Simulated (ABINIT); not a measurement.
YN: geometry relaxation (part 2 of 2)

YN (2 atoms in the cell); Kohn-Sham DFT of a periodic cell, PBE, JTH PAW PBE v2.0, no spin polarisation (ABINIT 10.8.3); cutoff 707.5 eV, 9×9×9 k-mesh, fermi-dirac of 0.05 eV. The structure derives from an entry of the Crystallography Open Database.

**Output, continued**
```
 Difference of energy with previous step (new-old):
           Absolute (Ha)= 6.83902E-04
           Relative     = 1.39951E-05

--- Iteration: ( 3/60) Internal Cycle: (1/1)
--------------------------------------------------------------------------------

---SELF-CONSISTENT-FIELD CONVERGENCE--------------------------------------------

--- !BeginCycle
iteration_state: {dtset: 1, itime: 3, icycle: 1, }
solver: {iscf: 17, nstep: 100, nline: 4, wfoptalg: 10, }
tolerances: {tolvrs: 1.00E-09, }
...

     iter   Etot(hartree)      deltaE(h)  residm     nres2
 ETOT  1  -48.866438978731    -4.887E+01 8.603E-05 5.681E-01
 ETOT  2  -48.866340068197     9.891E-05 1.284E-05 3.600E-01
 ETOT  3  -48.865974258737     3.658E-04 3.779E-05 4.786E-02
 ETOT  4  -48.865933556023     4.070E-05 1.119E-05 2.971E-03
 ETOT  5  -48.865934953357    -1.397E-06 1.170E-06 2.841E-04
 ETOT  6  -48.865934883611     6.975E-08 8.453E-06 7.205E-05
 ETOT  7  -48.865934866996     1.661E-08 7.617E-07 2.326E-06
 ETOT  8  -48.865934865270     1.726E-09 6.018E-06 2.657E-08
 ETOT  9  -48.865934865313    -4.319E-11 5.894E-07 1.929E-09
 ETOT 10  -48.865934865315    -1.670E-12 4.537E-06 8.139E-11

 At SCF step   10       nres2   =  8.14E-11 < tolvrs=  1.00E-09 =>converged.

 Cartesian components of stress tensor (hartree/bohr^3)
  sigma(1 1)= -3.44704185E-04  sigma(3 2)=  0.00000000E+00
  sigma(2 2)= -3.44704185E-04  sigma(3 1)=  0.00000000E+00
  sigma(3 3)= -3.44704185E-04  sigma(2 1)=  0.00000000E+00

--- !ResultsGS
iteration_state: {dtset: 1, itime: 3, icycle: 1, }
comment   : Summary of ground state results
lattice_vectors:
- [  0.0000000,   4.5491485,   4.5491485, ]
- [  4.5491485,   0.0000000,   4.5491485, ]
- [  4.5491485,   4.5491485,   0.0000000, ]
lattice_lengths: [   6.43347,    6.43347,    6.43347, ]
lattice_angles: [ 60.000,  60.000,  60.000, ] # degrees, (23, 13, 12)
lattice_volume:   1.8828700E+02
convergence: {deltae: -1.670E-12, res2:  8.139E-11, residm:  4.537E-06, diffor: null, }
etotal    :  -4.88659349E+01
entropy   :   0.00000000E+00
fermie    :   3.70733269E-01
cartesian_stress_tensor: # hartree/bohr^3
- [ -3.44704185E-04,   0.00000000E+00,   0.00000000E+00, ]
- [  0.00000000E+00,  -3.44704185E-04,   0.00000000E+00, ]
- [  0.00000000E+00,   0.00000000E+00,  -3.44704185E-04, ]
pressure_GPa:   1.0142E+01
xred      :
- [  0.0000E+00,   0.0000E+00,   0.0000E+00,  Y]
- [  5.0000E-01,   5.0000E-01,   5.0000E-01,  N]
cartesian_forces: # hartree/bohr
- [ -0.00000000E+00,  -0.00000000E+00,  -0.00000000E+00, ]
- [ -0.00000000E+00,  -0.00000000E+00,  -0.00000000E+00, ]
force_length_stats: {min:   0.00000000E+00, max:   0.00000000E+00, mean:   0.00000000E+00, }
...

 Integrated electronic density in atomic spheres:
 ------------------------------------------------
 Atom  Sphere_radius  Integrated_density
    1        2.22007          8.14357510
    2        1.20497          2.53960168

---OUTPUT-----------------------------------------------------------------------

 Cartesian coordinates (xcart) [bohr]
  0.00000000000000E+00  0.00000000000000E+00  0.00000000000000E+00
  4.54914846948719E+00  4.54914846948719E+00  4.54914846948719E+00
 Reduced coordinates (xred)
  0.00000000000000E+00  0.00000000000000E+00  0.00000000000000E+00
  5.00000000000000E-01  5.00000000000000E-01  5.00000000000000E-01
 Cartesian forces (fcart) [Ha/bohr]; max,rms= 0.00000E+00 0.00000E+00 (free atoms)
 -0.00000000000000E+00 -0.00000000000000E+00 -0.00000000000000E+00
 -0.00000000000000E+00 -0.00000000000000E+00 -0.00000000000000E+00
 Gradient of E wrt nuclear positions in reduced coordinates (gred)
  0.00000000000000E+00  0.00000000000000E+00  0.00000000000000E+00
  0.00000000000000E+00  0.00000000000000E+00  0.00000000000000E+00
 Scale of Primitive Cell (acell) [bohr]
  6.43346746279760E+00  6.43346746279760E+00  6.43346746279760E+00
 Real space primitive translations (rprimd) [bohr]
  0.00000000000000E+00  4.54914846948719E+00  4.54914846948719E+00
  4.54914846948719E+00  0.00000000000000E+00  4.54914846948719E+00
  4.54914846948719E+00  4.54914846948719E+00  0.00000000000000E+00
 Unitary Cell Volume (ucvol) [Bohr^3]=  1.88286996931462E+02
 Angles (23,13,12)= [degrees]
  6.00000000000000E+01  6.00000000000000E+01  6.00000000000000E+01
 Lengths [Bohr]
  6.43346746279760E+00  6.43346746279760E+00  6.43346746279760E+00
 Stress tensor in cartesian coordinates (strten) [Ha/bohr^3]
 -3.44704185495075E-04  0.00000000000000E+00  0.00000000000000E+00
  0.00000000000000E+00 -3.44704185495074E-04  0.00000000000000E+00
  0.00000000000000E+00  0.00000000000000E+00 -3.44704185495074E-04
 Total energy (etotal) [Ha]= -4.88659348653147E+01

 Difference of energy with previous step (new-old):
           Absolute (Ha)= 9.25176E-04
           Relative     = 1.89328E-05

--- Iteration: ( 4/60) Internal Cycle: (1/1)
--------------------------------------------------------------------------------

---SELF-CONSISTENT-FIELD CONVERGENCE--------------------------------------------

--- !BeginCycle
iteration_state: {dtset: 1, itime: 4, icycle: 1, }
solver: {iscf: 17, nstep: 100, nline: 4, wfoptalg: 10, }
tolerances: {tolvrs: 1.00E-09, }
...

     iter   Etot(hartree)      deltaE(h)  residm     nres2
 ETOT  1  -48.865982223398    -4.887E+01 2.813E-06 1.036E-03
 ETOT  2  -48.865982065944     1.575E-07 2.245E-06 6.581E-04
 ETOT  3  -48.865981374026     6.919E-07 3.163E-07 7.963E-05
 ETOT  4  -48.865981309646     6.438E-08 1.791E-06 5.286E-06
 ETOT  5  -48.865981312070    -2.423E-09 2.355E-07 4.216E-07
 ETOT  6  -48.865981312014     5.551E-11 1.357E-06 1.134E-07
 ETOT  7  -48.865981311991     2.258E-11 1.827E-07 3.202E-09
 ETOT  8  -48.865981311990     1.926E-12 1.040E-06 5.552E-11

 At SCF step    8       nres2   =  5.55E-11 < tolvrs=  1.00E-09 =>converged.

 Cartesian components of stress tensor (hartree/bohr^3)
  sigma(1 1)= -3.39803029E-04  sigma(3 2)=  0.00000000E+00
  sigma(2 2)= -3.39803029E-04  sigma(3 1)=  0.00000000E+00
  sigma(3 3)= -3.39803029E-04  sigma(2 1)=  0.00000000E+00

--- !ResultsGS
iteration_state: {dtset: 1, itime: 4, icycle: 1, }
comment   : Summary of ground state results
lattice_vectors:
- [  0.0000000,   4.5502411,   4.5502411, ]
- [  4.5502411,   0.0000000,   4.5502411, ]
- [  4.5502411,   4.5502411,   0.0000000, ]
lattice_lengths: [   6.43501,    6.43501,    6.43501, ]
lattice_angles: [ 60.000,  60.000,  60.000, ] # degrees, (23, 13, 12)
lattice_volume:   1.8842271E+02
convergence: {deltae:  1.926E-12, res2:  5.552E-11, residm:  1.040E-06, diffor: null, }
etotal    :  -4.88659813E+01
entropy   :   0.00000000E+00
fermie    :   3.70445791E-01
cartesian_stress_tensor: # hartree/bohr^3
- [ -3.39803029E-04,   0.00000000E+00,   0.00000000E+00, ]
- [  0.00000000E+00,  -3.39803029E-04,   0.00000000E+00, ]
- [  0.00000000E+00,   0.00000000E+00,  -3.39803029E-04, ]
pressure_GPa:   9.9974E+00
xred      :
- [  0.0000E+00,   0.0000E+00,   0.0000E+00,  Y]
- [  5.0000E-01,   5.0000E-01,   5.0000E-01,  N]
cartesian_forces: # hartree/bohr
- [ -0.00000000E+00,  -0.00000000E+00,  -0.00000000E+00, ]
- [ -0.00000000E+00,  -0.00000000E+00,  -0.00000000E+00, ]
force_length_stats: {min:   0.00000000E+00, max:   0.00000000E+00, mean:   0.00000000E+00, }
...

 Integrated electronic density in atomic spheres:
 ------------------------------------------------
 Atom  Sphere_radius  Integrated_density
    1        2.22007          8.14426047
    2        1.20497          2.54043306

---OUTPUT-----------------------------------------------------------------------

 Cartesian coordinates (xcart) [bohr]
  0.00000000000000E+00  0.00000000000000E+00  0.00000000000000E+00
  4.55024114625450E+00  4.55024114625450E+00  4.55024114625450E+00
 Reduced coordinates (xred)
  0.00000000000000E+00  0.00000000000000E+00  0.00000000000000E+00
  5.00000000000000E-01  5.00000000000000E-01  5.00000000000000E-01
 Cartesian forces (fcart) [Ha/bohr]; max,rms= 0.00000E+00 0.00000E+00 (free atoms)
 -0.00000000000000E+00 -0.00000000000000E+00 -0.00000000000000E+00
 -0.00000000000000E+00 -0.00000000000000E+00 -0.00000000000000E+00
 Gradient of E wrt nuclear positions in reduced coordinates (gred)
  0.00000000000000E+00  0.00000000000000E+00  0.00000000000000E+00
  0.00000000000000E+00  0.00000000000000E+00  0.00000000000000E+00
 Scale of Primitive Cell (acell) [bohr]
  6.43501274110122E+00  6.43501274110122E+00  6.43501274110122E+00
 Real space primitive translations (rprimd) [bohr]
  0.00000000000000E+00  4.55024114625450E+00  4.55024114625450E+00
  4.55024114625450E+00  0.00000000000000E+00  4.55024114625450E+00
  4.55024114625450E+00  4.55024114625450E+00  0.00000000000000E+00
 Unitary Cell Volume (ucvol) [Bohr^3]=  1.88422705569567E+02
 Angles (23,13,12)= [degrees]
  6.00000000000000E+01  6.00000000000000E+01  6.00000000000000E+01
 Lengths [Bohr]
  6.43501274110122E+00  6.43501274110122E+00  6.43501274110122E+00
 Stress tensor in cartesian coordinates (strten) [Ha/bohr^3]
 -3.39803029447359E-04  0.00000000000000E+00  0.00000000000000E+00
  0.00000000000000E+00 -3.39803029447354E-04  0.00000000000000E+00
  0.00000000000000E+00  0.00000000000000E+00 -3.39803029447357E-04
 Total energy (etotal) [Ha]= -4.88659813119895E+01

 Difference of energy with previous step (new-old):
           Absolute (Ha)=-4.64467E-05
           Relative     =-9.50491E-07

 At Broyd/MD step   4, gradients are converged :
  max grad (force/stress) = 9.0071E-06 < tolmxf= 1.0000E-04 ha/bohr (free atoms)

================================================================================

 ----iterations are completed or convergence reached----

 Mean square residual over all n,k,spin=   24.946E-10; max=  10.400E-07
 reduced coordinates (array xred) for    2 atoms
       0.000000000000      0.000000000000      0.000000000000
       0.500000000000      0.500000000000      0.500000000000
 rms dE/dt=  0.0000E+00; max dE/dt=  0.0000E+00; dE/dt below (all hartree)
    1       0.000000000000      0.000000000000      0.000000000000
    2       0.000000000000      0.000000000000      0.000000000000

 cartesian coordinates (angstrom) at end:
    1      0.00000000000000     0.00000000000000     0.00000000000000
    2      2.40788391707749     2.40788391707749     2.40788391707749

 cartesian forces (hartree/bohr) at end:
    1     -0.00000000000000    -0.00000000000000    -0.00000000000000
    2     -0.00000000000000    -0.00000000000000    -0.00000000000000
 frms,max,avg= 0.0000000E+00 0.0000000E+00   0.000E+00  0.000E+00  0.000E+00 h/b

 cartesian forces (eV/Angstrom) at end:
    1     -0.00000000000000    -0.00000000000000    -0.00000000000000
    2     -0.00000000000000    -0.00000000000000    -0.00000000000000
 frms,max,avg= 0.0000000E+00 0.0000000E+00   0.000E+00  0.000E+00  0.000E+00 e/A
 length scales=  6.435012741101  6.435012741101  6.435012741101 bohr
              =  3.405262092151  3.405262092151  3.405262092151 angstroms
 Fermi (or HOMO) energy (eV) =  10.08034   Average Vxc (eV)= -11.62924
 Eigenvalues (   eV  ) for nkpt=  35  k points:
 kpt#   1, nband= 12, wtk=  0.00137, kpt=  0.0000  0.0000  0.0000 (reduced coord)
 -30.59677  -10.20900  -10.20900  -10.20900   -2.98642   10.01336   10.01336   10.01336
  13.22719   13.22719   13.22719   14.61532
 prteigrs : prtvol=0 or 1, do not print more k-points.

--- !EnergyTerms
iteration_state     : {dtset: 1, itime: 4, icycle: 1, }
comment             : Components of total free energy in Hartree
kinetic             :  1.68793878480748E+01
hartree             :  6.54909979230521E+00
xc                  : -1.07835677474413E+01
Ewald energy        : -4.33636622096123E+01
psp_core            :  1.54346203648148E+00
local_psp           : -3.09644761584780E+01
PAW spherical_terms :  1.12737945561943E+01
internal            : -4.88659618824758E+01
'-kT*entropy'       : -1.94120714841105E-05
total_energy        : -4.88659812945473E+01
total_energy_eV     : -1.32971109129481E+03
...

--- !EnergyTermsDC
iteration_state     : {dtset: 1, itime: 4, icycle: 1, }
comment             : '"Double-counting" decomposition of free energy'
band_energy         : -2.94767456329672E+00
Ewald energy        : -4.33636622096123E+01
psp_core            :  1.54346203648148E+00
xc_dc               : -6.48977715768752E+00
PAW spherical_terms :  2.39168999419696E+00
internal            : -4.88659618999180E+01
'-kT*entropy'       : -1.94120714841105E-05
total_energy_dc     : -4.88659813119895E+01
total_energy_dc_eV  : -1.32971109176944E+03
...

--- !EnergyTermsWithPAWCore
iteration_state     : {dtset: 1, itime: 4, icycle: 1, }
comment             : 'Components of total free energy, including PAW core contributions'
Total energy        : -3.44024572925095E+03
Total energy DC     : -3.44024572926839E+03
Total energy (eV)   : -9.36138553197341E+04
Total energy DC (eV): -9.36138553202087E+04
...

 Cartesian components of stress tensor (hartree/bohr^3)
  sigma(1 1)= -3.39803029E-04  sigma(3 2)=  0.00000000E+00
  sigma(2 2)= -3.39803029E-04  sigma(3 1)=  0.00000000E+00
  sigma(3 3)= -3.39803029E-04  sigma(2 1)=  0.00000000E+00

-Cartesian components of stress tensor (GPa)         [Pressure=  9.9974E+00 GPa]
- sigma(1 1)= -9.99735028E+00  sigma(3 2)=  0.00000000E+00
- sigma(2 2)= -9.99735028E+00  sigma(3 1)=  0.00000000E+00
- sigma(3 3)= -9.99735028E+00  sigma(2 1)=  0.00000000E+00

== END DATASET(S) ==============================================================
================================================================================

 -outvars: echo values of variables after computation  --------
            acell      6.4350127411E+00  6.4350127411E+00  6.4350127411E+00 Bohr
           etotal     -4.8865981312E+01
            fcart     -0.0000000000E+00 -0.0000000000E+00 -0.0000000000E+00
                      -0.0000000000E+00 -0.0000000000E+00 -0.0000000000E+00
            rprim      0.0000000000E+00  7.0710678119E-01  7.0710678119E-01
                       7.0710678119E-01  0.0000000000E+00  7.0710678119E-01
                       7.0710678119E-01  7.0710678119E-01  0.0000000000E+00
           strten     -3.3980302945E-04 -3.3980302945E-04 -3.3980302945E-04
                       0.0000000000E+00  0.0000000000E+00  0.0000000000E+00
           xangst      0.0000000000E+00  0.0000000000E+00  0.0000000000E+00
                       2.4078839171E+00  2.4078839171E+00  2.4078839171E+00
             xred      0.0000000000E+00  0.0000000000E+00  0.0000000000E+00
                       5.0000000000E-01  5.0000000000E-01  5.0000000000E-01
 Calculation completed.
```

**Trajectory as extended XYZ (Å, eV, eV/Å), 4 frames, from step=0 to step=3**
```
2
Lattice="0.0000 2.4385 2.4385 2.4385 0.0000 2.4385 2.4385 2.4385 0.0000" Properties=species:S:1:pos:R:3:forces:R:3 step=0 energy=-1329.75361
Y     0.0000    0.0000    0.0000    0.0000   0.0000   0.0000
N     2.4385    2.4385    2.4385    0.0000   0.0000   0.0000
2
Lattice="0.0000 2.4210 2.4210 2.4210 0.0000 2.4210 2.4210 2.4210 0.0000" Properties=species:S:1:pos:R:3:forces:R:3 step=1 energy=-1329.73500
Y     0.0000    0.0000    0.0000    0.0000   0.0000   0.0000
N     2.4210    2.4210    2.4210    0.0000   0.0000   0.0000
2
Lattice="0.0000 2.4073 2.4073 2.4073 0.0000 2.4073 2.4073 2.4073 0.0000" Properties=species:S:1:pos:R:3:forces:R:3 step=2 energy=-1329.70983
Y     0.0000    0.0000    0.0000    0.0000   0.0000   0.0000
N     2.4073    2.4073    2.4073    0.0000   0.0000   0.0000
2
Lattice="0.0000 2.4079 2.4079 2.4079 0.0000 2.4079 2.4079 2.4079 0.0000" Properties=species:S:1:pos:R:3:forces:R:3 step=3 energy=-1329.71109
Y     0.0000    0.0000    0.0000    0.0000   0.0000   0.0000
N     2.4079    2.4079    2.4079    0.0000   0.0000   0.0000
```

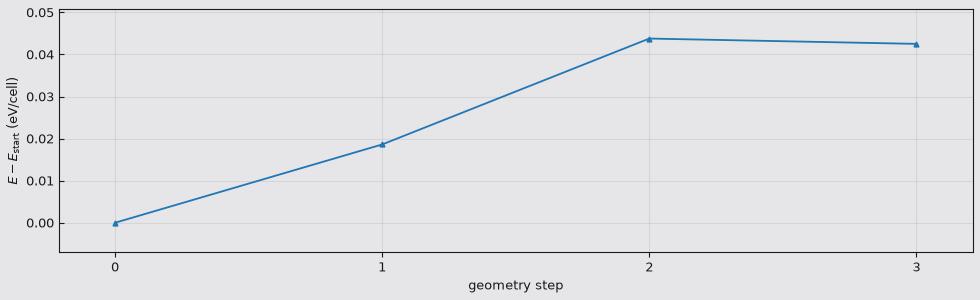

Fig. 1: Progress of the relaxation, step by step (steps are counted from 0).

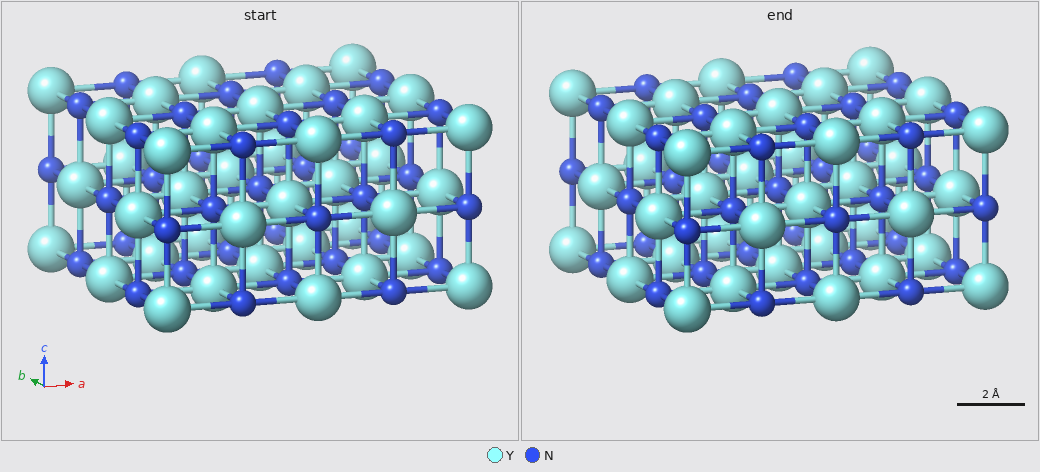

Fig. 2: Before (left) and after (right) the relaxation, at one scale (ball-and-stick view of the cell 4 times as large as that of the calculation, set on its symmetry axes, repeated 2 × 2 × 1, seen slightly off an axis). After 3 geometry steps the energy has risen by 42.5 meV per cell of the calculation. All forces vanish by symmetry, so only the cell relaxes. No atom moves by more than 0.005 Å relative to the cell. The drawn cell changes as follows: a = b = c 4.877 → 4.816 Å (−1.3 %); the volume changes by −3.7 %. Among the contacts that change: Y1–N2 2.438 → 2.408 Å. The space group stays Fm-3m (No. 225). (Atoms are counted from 1 in the order of the input.)

This output came from the following input.

**The input**
```
# Pseudopotentials
pp_dirpath "./"
pseudos "Y.GGA_PBE-JTH.xml, N.GGA_PBE-JTH.xml"

# Structure
acell 3.4485597718 3.4485597718 3.4485597718 Angstrom
rprim
     0.0000000000     0.7071067812     0.7071067812
     0.7071067812     0.0000000000     0.7071067812
     0.7071067812     0.7071067812     0.0000000000
ntypat 2
znucl 39 7
natom 2
typat 1 2
xred
     0.0000000000     0.0000000000     0.0000000000
     0.5000000000     0.5000000000     0.5000000000
chkprim 0
chksymtnons 0
tolsym 1.0e-6

# Plane-wave basis
ecut 26.0
pawecutdg 48.0
pawxcdev 0

# k points
kptopt 1
ngkpt 9 9 9
nshiftk 1
shiftk 0.0 0.0 0.0

# Exchange and correlation
ixc 11

# Bands and occupations
nband 12
occopt 3
tsmear 0.00183747

# SCF cycle
nstep 100
tolvrs 1.0e-9

# Output
iomode 3
prtwf 0
prtden 0
prteig 0
prtebands 0
enunit 1

# Relaxation
ionmov 2
ntime 60
tolmxf 0.0001
optcell 2
dilatmx 1.08
ecutsm 0.5
strtarget 3*-3.398931e-04 3*0.0
```

Command:
```bash
abinit run.abi > log 2>&1
```

**Summary**

```csv
quantity,value
outcome,converged
space group (tolerance 0.01 Å),Fm-3m (225)
electrons treated,16
free energy,−1329.7111 eV
Fermi energy,10.080 eV
gap on the k-point mesh,0.17 eV
pressure,10.00 GPa
final volume,27.92 Å³
largest force (length of the vector) at the end,under 0.001 eV/Å
final cell,"a = 3.405 Å, b = 3.405 Å, c = 3.405 Å, α = 60.00°, β = 60.00°, γ = 60.00°"
hardware,"1 thread of Arm Neoverse V2, 24 GiB of memory available, shared host"
wall time,74 s
peak memory,0.13 GiB
```

**Notes**

The cell is under a pressure of 10.0 GPa at this level, so it is not at its volume of zero pressure.
